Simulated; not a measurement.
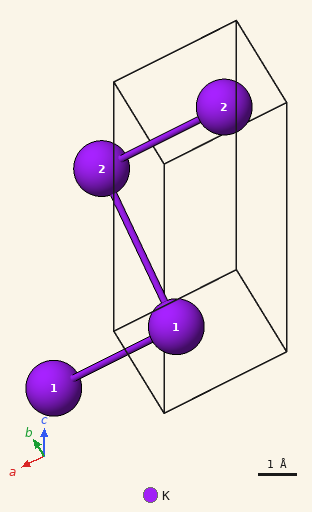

A crystal of K (set up in Cmcm), before the relaxation. Style: ball-and-stick. Shown: the cell of the calculation, repeated 2 × 1 × 1 with one cell outlined, from a free direction.

Case: relaxed at 1 GPa.

These are results of an electronic-structure code, DFT PBEsol, scalar-relativistic, plane waves, PAW, not measurements.

Input
```yaml
crystal:
  lattice:
    - [2.3414408249, -4.0111613851, 0.0]
    - [2.3414408249, 4.0111613851, 0.0]
    - [0.0, 0.0, 7.5034453737]
  atoms:
    - { symbol: K, position: [0.8308971042, 0.1691028958, 0.25] }
    - { symbol: K, position: [0.1691028958, 0.8308971042, 0.75] }
basis:
  ecutwfc: 420
kpoints:
  mp_grid: { grid: [10, 10, 6] }
hamiltonian:
  xc: pbesol
scf:
  occupations: { method: gaussian, width: 0.1 }
output:
  forces: true
  stress: true
  eigenvalues: true
relax:
  adjacent_minimum: "off"
  f_tol: 0.008
  max_steps: 50
  cell: { stress_tol: 0.08, p_target: 1.0 }
```

### Predict the outcome.

The atoms keep their places relative to the cell (all moves are under 0.005 Å). Cell: a = b 4.645 → 4.375 Å (−5.8 %), c 7.503 → 7.079 Å (−5.7 %), γ 119.5° → 119.6°. Volume −16.4 %. Some distances before and after: K1–K1 4.683 → 4.404 Å, K1–K1 (another image) 4.645 → 4.375 Å, K1–K2 4.609 → 4.343 Å, K1–K2 (another image) 4.630 → 4.368 Å. The space group, which depends on the tolerance, stays Cmcm (No. 63). The energy rises by 64.9 meV per cell of the calculation in 2 accepted moves (3 points after the start). With the target pressure of 1 GPa, the enthalpy E + pV changes by −79.2 meV per cell of the calculation. Pressure: 0.04 GPa at the start and 0.99 GPa at the end. At 1 point the geometry stayed and the basis and grid were re-selected for the new cell (energy shift of less than 0.05 meV per cell of the calculation at most each time). The run took roughly 50 core-seconds on a shared host.

The end point in the same view:

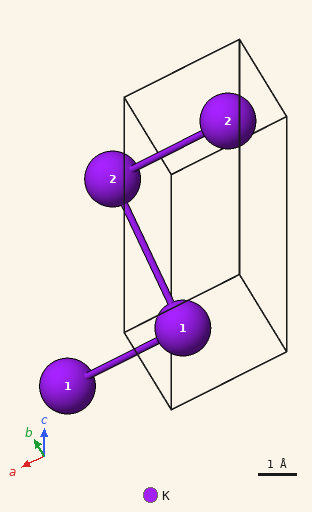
